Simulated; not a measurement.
**InSe: a failed or faulty run and its cure**

System: InSe (R3m, 4 atoms in the cell).
Method of run A: DFT, PBEsol, plane waves, PAW, no spin polarisation.

The structure derives from an entry of the Crystallography Open Database. Some settings of this run were made unusual or wrong on purpose. Text and figures count atoms from 1; the logs count them from 0 in places.

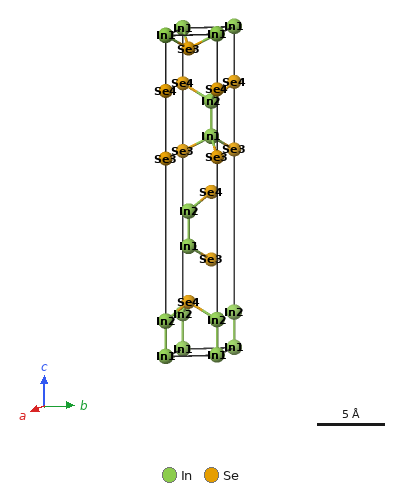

The input geometry (ball-and-stick view of the cell 3 times as large as that of the calculation, set on its symmetry axes, seen slightly off an axis; atoms are numbered from 1 in the order of the input). An atom can appear more than once, as a periodic image.

### The input, run A
```yaml
crystal:
  lattice:
    - [1.9743213464, 1.1398749608, 8.176317945]
    - [-1.9743213464, 1.1398749608, 8.176317945]
    - [0.0, -2.2797499216, 8.176317945]
  atoms:
    - { symbol: In, position: [0.0011929034, 0.0011929034, 0.0011929034] }
    - { symbol: In, position: [0.1109978602, 0.1109978602, 0.1109978602] }
    - { symbol: Se, position: [0.6173495424, 0.6173495424, 0.6173495424] }
    - { symbol: Se, position: [0.8281596941, 0.8281596941, 0.8281596941] }
basis:
  ecutwfc: 420
kpoints:
  mp_grid: { grid: [1, 1, 1] }
hamiltonian:
  xc: pbesol
scf:
  occupations: { method: gaussian, width: 0.03 }
  max_iter: 80
output:
  forces: true
  eigenvalues: true
  stress: true
```

Launched with:
```bash
dft run input.yaml --threads 2 --pin off --max-ram 5120MiB --backend cpu --events-out ev --progress --plain --runs-dir out
```

Hardware: 2 threads of Intel Xeon @ 2.50GHz (Skylake/Cascade Lake), 32 GiB of memory available, shared host.

### Output, shortened to warnings, some set-up lines, iterations and results (run A)
```
Basis set: ecut = 420 eV, 2187 PW (Γ), FFT grids on a1−a3, a2−a3, a3, exchange–correlation on 54×54×120 points (8 copies of the dense FFT grid, shifted against one another)
Symmetry: 6 space group operations
k-points: 1
Initial density: superposition of atomic densities (neutral atoms: chi_scale 0, normalization atom), corrected by the library's trained network
[...]
SCF iter   1: F=—  HF=-21890.142677 eV  |F-HF|=—  |Δ(HF+E_count)|=         —  Δρ=4.30e-2  dr2=4.02e0  ethr=1.77e-3  ⟨swp⟩=8.0  Hψ=158  notcnv=0
SCF iter   2: F=—  HF=-21889.256659 eV  |F-HF|=—  |Δ(HF+E_count)|=   8.86e-1  Δρ=1.94e-2  dr2=4.01e-1  ethr=1.77e-3  ⟨swp⟩=3.0  Hψ=60  notcnv=0  defer=2
SCF iter   3: F=—  HF=-21889.201646 eV  |F-HF|=—  |Δ(HF+E_count)|=   5.50e-2  Δρ=7.52e-3  dr2=6.12e-2  ethr=6.91e-4  ⟨swp⟩=3.0  Hψ=75  notcnv=0  defer=2
SCF iter   4: F=—  HF=-21889.223417 eV  |F-HF|=—  |Δ(HF+E_count)|=   2.18e-2  Δρ=1.96e-3  dr2=5.12e-3  ethr=1.05e-4  ⟨swp⟩=3.0  Hψ=50  notcnv=0
SCF iter   5: F=—  HF=-21889.228576 eV  |F-HF|=—  |Δ(HF+E_count)|=   5.16e-3  Δρ=4.80e-4  dr2=4.10e-4  ethr=8.83e-6  ⟨swp⟩=2.0  Hψ=64  notcnv=0
SCF iter   6: F=—  HF=-21889.228984 eV  |F-HF|=—  |Δ(HF+E_count)|=   4.09e-4  Δρ=1.69e-4  dr2=4.47e-5  ethr=7.06e-7  ⟨swp⟩=2.0  Hψ=63  notcnv=0
SCF iter   7: F=—  HF=-21889.229036 eV  |F-HF|=—  |Δ(HF+E_count)|=   5.11e-5  Δρ=6.17e-5  dr2=8.52e-6  ethr=7.71e-8  ⟨swp⟩=2.0  Hψ=61  notcnv=0
SCF iter   8: F=—  HF=-21889.229035 eV  |F-HF|=—  |Δ(HF+E_count)|=   4.69e-7  Δρ=2.33e-5  dr2=8.03e-7  ethr=1.47e-8  ⟨swp⟩=2.0  Hψ=62  notcnv=0
SCF iter   9: F=-21889.229036 eV  HF=-21889.229036 eV  |F-HF|=4.18e-8  |Δ(HF+E_count)|=   4.54e-7  Δρ=6.45e-6  dr2=6.56e-8  ethr=1.72e-10  ⟨swp⟩=7.0  Hψ=150  notcnv=0
SCF 1 converged in 9 iterations: F = -21889.229036 eV  dr2 = 6.56e-8
SCF converged after 9 iterations
Free energy (F): -21889.229036 eV
Harris-Foulkes:  -21889.229036 eV  (|F-HF|=4.18e-8)
Internal energy: -21889.229036 eV  (E = F + TS)
E sigma→0 (E₀):  -21889.229036 eV
Fermi energy:    8.856361 eV
--- Per-component energies (eV) ---
  E_band       = -830.677399
  E_kinetic    = 747.893076
  E_local      = -7782.926246  (includes V_loc(G=0)·N_el)
  E_nonlocal   = -449.410906
  E_hartree    = 3611.016078
  E_xc         = -638.233538
  E_vxc        = -401.818449  (∫ρ·V_xc dr)
  E_paw        = -11902.733404  (= ΣΔE_a)
  E_vpaw       = -166.450190  (= ΣTr[D̂ρ^β])
  E_aug_tail   = -0.001139  (compensation charges beyond the density's cutoff)
  E_ewald      = -5477.321662
  E_core_change = 2.488706  (= ΣΔE_core)
  E_smearing   = -0.000000  (= −TS)
  E_closure    = 0.000000  (closes the sum)
  Σ components = -21889.229036   (vs F -21889.229036, Δ=0.00e0)
--- Forces (eV/Å), atoms counted from 1 ---
  atom   1  In    -0.00000000     0.00000000     0.39680778
  atom   2  In     0.00000000    -0.00000000    -0.41728286
  atom   3  Se     0.00000000    -0.00000000    -3.52030120
  atom   4  Se    -0.00000000     0.00000000     3.54080555
  max |Σ_I F_I| component: 2.93e-5 eV/Å
--- Stress (GPa, compression-positive) ---
       26.040310       0.000000       0.000000
        0.000000      26.040310       0.000000
        0.000000       0.000000      22.942424
  P = ⅓ Tr σ = 25.0077 GPa (250.077 kbar)
```

Q: What should be changed in this input?

A: This input holds a deliberate fault: one k-point for a small cell (`kpoints.mp_grid.grid`). One point cannot sample the zone of a small cell. The program still converged, but the numbers can't be taken as results for the intended system. So coarse a mesh can miss the band edges, so the true gap of this method can be much smaller, or zero.

A run of the same system that converges differs from this input as follows (lines with − go, lines with + come):
```diff
-  mp_grid: { grid: [1, 1, 1] }
+  mp_grid: { grid: [12, 12, 12] }
-  max_iter: 80
```

### Output, shortened to warnings, some set-up lines, iterations and results (run B)
```
Basis set: ecut = 420 eV, 2187 PW (Γ), FFT grids on a1−a3, a2−a3, a3, exchange–correlation on 54×54×120 points (8 copies of the dense FFT grid, shifted against one another)
Symmetry: 6 space group operations
k-points: 189 of 1728 (time reversal used)
Initial density: superposition of atomic densities (neutral atoms: chi_scale 0, normalization atom), corrected by the library's trained network
[...]
SCF iter   1: F=—  HF=-21901.097643 eV  |F-HF|=—  |Δ(HF+E_count)|=         —  Δρ=4.55e-3  dr2=4.83e-2  ethr=1.77e-3  ⟨swp⟩=6.9  Hψ=29182  notcnv=0
SCF iter   2: F=—  HF=-21901.086278 eV  |F-HF|=—  |Δ(HF+E_count)|=   1.14e-2  Δρ=1.53e-3  dr2=2.77e-3  ethr=8.34e-5  ⟨swp⟩=2.7  Hψ=9376  notcnv=0  defer=223
SCF iter   3: F=—  HF=-21901.085895 eV  |F-HF|=—  |Δ(HF+E_count)|=   3.83e-4  Δρ=6.51e-4  dr2=5.48e-4  ethr=4.77e-6  ⟨swp⟩=2.7  Hψ=12101  notcnv=0  defer=34
SCF iter   4: F=—  HF=-21901.085953 eV  |F-HF|=—  |Δ(HF+E_count)|=   5.88e-5  Δρ=1.93e-4  dr2=4.78e-5  ethr=9.44e-7  ⟨swp⟩=2.0  Hψ=7725  notcnv=0  defer=34
SCF iter   5: F=—  HF=-21901.085980 eV  |F-HF|=—  |Δ(HF+E_count)|=   2.67e-5  Δρ=4.40e-5  dr2=2.55e-6  ethr=8.25e-8  ⟨swp⟩=2.0  Hψ=11873  notcnv=0  defer=34
SCF iter   6: F=—  HF=-21901.085982 eV  |F-HF|=—  |Δ(HF+E_count)|=   2.13e-6  Δρ=1.54e-5  dr2=2.98e-7  ethr=4.39e-9  ⟨swp⟩=2.0  Hψ=11873  notcnv=0  defer=34
SCF iter   7: F=-21901.085983 eV  HF=-21901.085983 eV  |F-HF|=3.96e-8  |Δ(HF+E_count)|=   2.53e-7  Δρ=4.65e-6  dr2=2.63e-8  ethr=1.72e-10  ⟨swp⟩=5.8  Hψ=27370  notcnv=0
SCF 1 converged in 7 iterations: F = -21901.085983 eV  dr2 = 2.63e-8
SCF converged after 7 iterations
Free energy (F): -21901.085983 eV
Harris-Foulkes:  -21901.085983 eV  (|F-HF|=3.96e-8)
Internal energy: -21901.085983 eV  (E = F + TS)
E sigma→0 (E₀):  -21901.085983 eV
Fermi energy:    8.197154 eV
--- Per-component energies (eV) ---
  E_band       = -883.819506
  E_kinetic    = 726.596374
  E_local      = -7736.957943  (includes V_loc(G=0)·N_el)
  E_nonlocal   = -448.634531
  E_hartree    = 3571.238122
  E_xc         = -634.639680
  E_vxc        = -397.290937  (∫ρ·V_xc dr)
  E_paw        = -11903.854227  (= ΣΔE_a)
  E_vpaw       = -170.012265  (= ΣTr[D̂ρ^β])
  E_aug_tail   = -0.001141  (compensation charges beyond the density's cutoff)
  E_ewald      = -5477.321662
  E_core_change = 2.488706  (= ΣΔE_core)
  E_smearing   = -0.000000  (= −TS)
  E_closure    = 0.000000  (closes the sum)
  Σ components = -21901.085983   (vs F -21901.085983, Δ=0.00e0)
--- Forces (eV/Å), atoms counted from 1 ---
  atom   1  In     0.00000000     0.00000000     0.03394077
  atom   2  In     0.00000000     0.00000000    -0.03159325
  atom   3  Se     0.00000000    -0.00000000    -0.49485251
  atom   4  Se     0.00000000    -0.00000000     0.49251569
  max |Σ_I F_I| component: 1.07e-5 eV/Å
--- Stress (GPa, compression-positive) ---
        3.180627       0.000000      -0.000000
        0.000000       3.180627      -0.000000
        0.000000      -0.000000       4.149285
  P = ⅓ Tr σ = 3.5035 GPa (35.035 kbar)
```

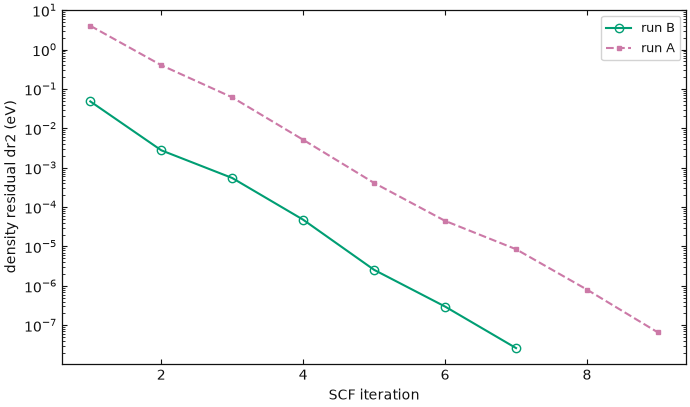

Convergence of the two runs: density residual dr2 against the SCF iteration. Run B takes 7 iterations in all, and run A takes 9.

### The two runs side by side

```tsv
quantity	run A	run B
outcome	converged	converged
free energy per atom (eV)	−5472.3073	−5475.2715
gap on the mesh (eV)	2.64	0.43
pressure (GPa)	25.01	3.50
largest force (eV/Å)	3.541	0.495
SCF iterations	9	7
irreducible k-points	1	189
plane waves at Γ	2187	2187
wall time (shared host)	0.83 s	28 s
```

The free energy of run B is 2964.2 meV per atom lower, which comes mainly from the change of mesh; a solver setting shouldn't move a converged energy. The gap on the mesh goes from 2.64 to 0.43 eV. The pressure goes from 25.01 to 3.50 GPa. The largest force goes from 3.541 to 0.495 eV/Å. The SCF takes 7 iterations against 9. The irreducible k-points go from 1 to 189.
